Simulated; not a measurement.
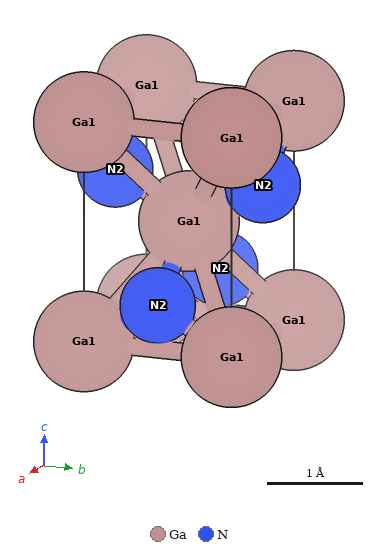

Fig. 1: The structure (ball-and-stick view of the cell 2 times as large as that of the calculation, set on its symmetry axes, seen slightly off an axis; atoms are numbered from 1 in the order of the input).

# Mending a single-point calculation on GaN

System: GaN (Imm2, 2 atoms in the cell).
Method of the first run: DFT, LDA, plane waves, PAW, no spin polarisation.

The structure derives from a Materials Project entry. Some settings of this run were made unusual or wrong on purpose. Text and figures count atoms from 1; the logs count them from 0 in places.

## The input, the first run
```yaml
crystal:
  lattice:
    - [0.0, 1.19250069, 1.19250069]
    - [1.19250069, 0.0, 1.19250069]
    - [1.19250069, 1.19250069, 0.0]
  atoms:
    - { symbol: Ga, position: [0.0, 0.0, 0.0] }
    - { symbol: "N", position: [0.7999223296, 0.7000776704, 0.7000776704] }
basis:
  ecutwfc: 420
kpoints:
  mp_grid: { grid: [10, 10, 10] }
hamiltonian:
  xc: lda
scf:
  occupations: { method: gaussian, width: 0.05 }
  max_iter: 75
output:
  forces: true
  eigenvalues: true
  stress: true
```

Command:
```bash
dft run input.yaml --threads 1 --pin off --max-ram 1228MiB --backend cpu --events-out ev --progress --plain --runs-dir out
```

Hardware: 1 thread of an Arm (aarch64) CPU, shared host.

## Output, shortened to warnings, some set-up lines, iterations and results (the first run)
```
Basis set: ecut = 420 eV, 59 PW (Γ)
Symmetry: 4 space group operations
k-points: 171 of 1000 (time reversal used)
Initial density: superposition of atomic densities (neutral atoms: chi_scale 0, normalization atom), corrected by the library's trained network
[...]
SCF iter   1: F=—  HF=-3905.573321 eV  |F-HF|=—  |Δ(HF+E_count)|=         —  Δρ=2.05e0  dr2=5.24e1  ethr=1.77e-3  ⟨swp⟩=11.8  Hψ=24040  notcnv=0
SCF iter   2: F=—  HF=-3889.001386 eV  |F-HF|=—  |Δ(HF+E_count)|=    1.66e1  Δρ=6.39e-1  dr2=4.16e0  ethr=1.77e-3  ⟨swp⟩=12.6  Hψ=16196  notcnv=0  defer=81
SCF iter   3: F=—  HF=-3890.003641 eV  |F-HF|=—  |Δ(HF+E_count)|=    1.00e0  Δρ=2.35e-1  dr2=5.88e-1  ethr=1.77e-3  ⟨swp⟩=8.9  Hψ=9974  notcnv=0  defer=42
SCF iter   4: F=—  HF=-3890.008947 eV  |F-HF|=—  |Δ(HF+E_count)|=   5.31e-3  Δρ=2.31e-2  dr2=6.68e-3  ethr=1.77e-3  ⟨swp⟩=6.0  Hψ=7731  notcnv=0  defer=22
SCF iter   5: F=—  HF=-3890.001719 eV  |F-HF|=—  |Δ(HF+E_count)|=   7.23e-3  Δρ=5.17e-3  dr2=2.32e-4  ethr=3.71e-5  ⟨swp⟩=5.9  Hψ=8998  notcnv=0  defer=15
SCF iter   6: F=—  HF=-3890.002025 eV  |F-HF|=—  |Δ(HF+E_count)|=   3.06e-4  Δρ=5.27e-4  dr2=2.43e-6  ethr=1.29e-6  ⟨swp⟩=4.9  Hψ=6325  notcnv=0  defer=10
SCF iter   7: F=—  HF=-3890.002033 eV  |F-HF|=—  |Δ(HF+E_count)|=   7.74e-6  Δρ=1.22e-4  dr2=1.90e-7  ethr=5.56e-10  ⟨swp⟩=33.6  Hψ=36402  notcnv=0
SCF iter   8: F=-3890.002033 eV  HF=-3890.002033 eV  |F-HF|=1.33e-9  |Δ(HF+E_count)|=   7.51e-8  Δρ=1.32e-5  dr2=1.94e-9  ethr=5.56e-10  ⟨swp⟩=14.9  Hψ=18103  notcnv=0
SCF 1 converged in 8 iterations: F = -3890.002033 eV  dr2 = 1.94e-9
SCF converged after 8 iterations
Free energy (F): -3890.002033 eV
Harris-Foulkes:  -3890.002033 eV  (|F-HF|=1.33e-9)
Internal energy: -3890.001449 eV  (E = F + TS)
E sigma→0 (E₀):  -3890.001741 eV
Entropy (-TS):   -0.000584 eV (-0.292 meV/atom)
Fermi energy:    91.277012 eV
--- Per-component energies (eV) ---
  E_band       = 1020.137649
  E_kinetic    = 425.671358
  E_local      = -133.126184  (includes V_loc(G=0)·N_el)
  E_nonlocal   = 724.662970
  E_hartree    = 402.460866
  E_xc         = -164.984380
  E_vxc        = -177.351968  (∫ρ·V_xc dr)
  E_paw        = -2154.629530  (= ΣΔE_a)
  E_vpaw       = -624.640631  (= ΣTr[D̂ρ^β])
  E_aug_tail   = 0.000106  (compensation charges beyond the density's cutoff)
  E_ewald      = -2991.865180
  E_core_change = 1.808524  (= ΣΔE_core)
  E_smearing   = -0.000584  (= −TS)
  E_closure    = 0.000000  (closes the sum)
  Σ components = -3890.002033   (vs F -3890.002033, Δ=0.00e0)
--- Forces (eV/Å), atoms counted from 1 ---
  atom   1  Ga   -36.59218333    -0.00000000     0.00000000
  atom   2  N     36.59224991     0.00000000    -0.00000000
  max |Σ_I F_I| component: 6.66e-5 eV/Å
--- Stress (GPa, compression-positive) ---
    14030.248896      -0.000000      -0.000000
        0.000000   14967.876353   -2954.910859
       -0.000000   -2954.910859   14967.876353
  P = ⅓ Tr σ = 14655.3339 GPa (146553.339 kbar)
```

What went wrong, and how is the input to be mended?

A setting was made wrong on purpose: a lattice far too small (`crystal.lattice`). The atoms are squeezed together and the pressure is enormous. The run converged all the same; its numbers are those of the faulty input and shouldn't be used.

A run of the same system that converges differs from this input as follows (lines with − go, lines with + come):
```diff
-    - [0.0, 1.19250069, 1.19250069]
-    - [1.19250069, 0.0, 1.19250069]
-    - [1.19250069, 1.19250069, 0.0]
+    - [0.0, 2.2535006075, 2.2535006075]
+    - [2.2535006075, 0.0, 2.2535006075]
+    - [2.2535006075, 2.2535006075, 0.0]
-  max_iter: 75
```

## Output, shortened to warnings, some set-up lines, iterations and results (the second run)
```
Basis set: ecut = 420 eV, 459 PW (Γ)
Symmetry: 4 space group operations
k-points: 171 of 1000 (time reversal used)
Initial density: superposition of atomic densities (neutral atoms: chi_scale 0, normalization atom), corrected by the library's trained network
[...]
SCF iter   1: F=—  HF=-4081.788717 eV  |F-HF|=—  |Δ(HF+E_count)|=         —  Δρ=1.29e-2  dr2=3.69e-2  ethr=1.77e-3  ⟨swp⟩=5.2  Hψ=11674  notcnv=0
SCF iter   2: F=—  HF=-4081.779402 eV  |F-HF|=—  |Δ(HF+E_count)|=   9.32e-3  Δρ=4.59e-3  dr2=5.16e-3  ethr=2.05e-4  ⟨swp⟩=2.0  Hψ=4255  notcnv=0
SCF iter   3: F=—  HF=-4081.778072 eV  |F-HF|=—  |Δ(HF+E_count)|=   1.33e-3  Δρ=1.51e-3  dr2=1.98e-4  ethr=2.86e-5  ⟨swp⟩=3.0  Hψ=4268  notcnv=0
SCF iter   4: F=—  HF=-4081.777909 eV  |F-HF|=—  |Δ(HF+E_count)|=   1.63e-4  Δρ=4.01e-4  dr2=1.07e-5  ethr=1.10e-6  ⟨swp⟩=2.1  Hψ=3470  notcnv=0
SCF iter   5: F=—  HF=-4081.777911 eV  |F-HF|=—  |Δ(HF+E_count)|=   1.60e-6  Δρ=2.58e-5  dr2=8.61e-8  ethr=5.94e-8  ⟨swp⟩=2.6  Hψ=3456  notcnv=0
SCF iter   6: F=-4081.777911 eV  HF=-4081.777911 eV  |F-HF|=5.18e-10  |Δ(HF+E_count)|=   4.85e-9  Δρ=4.76e-6  dr2=3.06e-9  ethr=4.78e-10  ⟨swp⟩=4.4  Hψ=8397  notcnv=0
SCF 1 converged in 6 iterations: F = -4081.777911 eV  dr2 = 3.06e-9
SCF converged after 6 iterations
Free energy (F): -4081.777911 eV
Harris-Foulkes:  -4081.777911 eV  (|F-HF|=5.18e-10)
Internal energy: -4081.777911 eV  (E = F + TS)
E sigma→0 (E₀):  -4081.777911 eV
Fermi energy:    10.297454 eV
--- Per-component energies (eV) ---
  E_band       = -14.181513
  E_kinetic    = 247.055759
  E_local      = -1960.339681  (includes V_loc(G=0)·N_el)
  E_nonlocal   = 477.369910
  E_hartree    = 898.013686
  E_xc         = -127.896458
  E_vxc        = -134.253148  (∫ρ·V_xc dr)
  E_paw        = -2034.563325  (= ΣΔE_a)
  E_vpaw       = -440.042888  (= ΣTr[D̂ρ^β])
  E_aug_tail   = -0.000087  (compensation charges beyond the density's cutoff)
  E_ewald      = -1583.226239
  E_core_change = 1.808524  (= ΣΔE_core)
  E_smearing   = -0.000000  (= −TS)
  E_closure    = -0.000000  (closes the sum)
  Σ components = -4081.777911   (vs F -4081.777911, Δ=0.00e0)
--- Forces (eV/Å), atoms counted from 1 ---
  atom   1  Ga    -2.48661889     0.00000000     0.00000000
  atom   2  N      2.48661700    -0.00000000     0.00000000
  max |Σ_I F_I| component: 1.89e-6 eV/Å
--- Stress (GPa, compression-positive) ---
       -5.718002       0.000000      -0.000000
        0.000000       0.401106     -11.667924
       -0.000000     -11.667924       0.401106
  P = ⅓ Tr σ = -1.6386 GPa (-16.386 kbar)
```

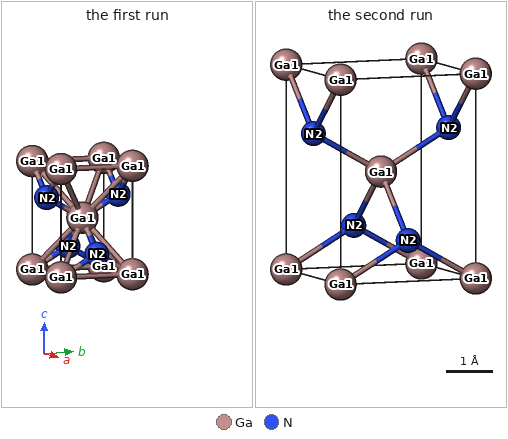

Fig. 2: The two input geometries at one scale (ball-and-stick view of the cell 2 times as large as that of the calculation, set on its symmetry axes, seen slightly off an axis). The atoms keep their places relative to the cell (all moves are under 0.005 Å). The volume changes by +574.8 %, with a = b 1.686 → 3.187 Å (+89.0 %), c 2.385 → 4.507 Å (+89.0 %). Among the contacts that change: Ga1–Ga1 1.686 → 3.187 Å, Ga1–N2 1.106 → 2.090 Å.

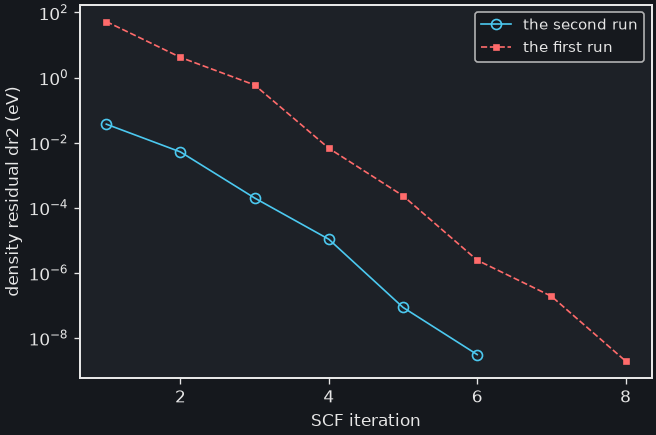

Fig. 3: Convergence of the two runs: density residual dr2 against the SCF iteration. The second run takes 6 iterations in all, and the first run takes 8.

## The two runs side by side

| quantity | the first run | the second run |
| --- | --- | --- |
| outcome | converged | converged |
| free energy per atom (eV) | −1945.0010 | −2040.8890 |
| gap on the mesh (eV) | 0.00 | 1.47 |
| pressure (GPa) | 14655.33 | −1.64 |
| volume per atom (Å³) | 1.70 | 11.44 |
| largest force (eV/Å) | 36.592 | 2.487 |
| SCF iterations | 8 | 6 |
| irreducible k-points | 171 | 171 |
| plane waves at Γ | 59 | 459 |
| wall time (shared host) | 7.3 s | 8.6 s |

With the same functional and potentials, the second run lies 95887.9 meV per atom lower. A gap of 1.47 eV opens on the mesh, where the first run has none. The pressure goes from 14655.33 to −1.64 GPa. The largest force goes from 36.592 to 2.487 eV/Å. The volume per atom goes from 1.70 to 11.44 Å³. The SCF takes 6 iterations against 8. The plane waves at Γ go from 59 to 459.
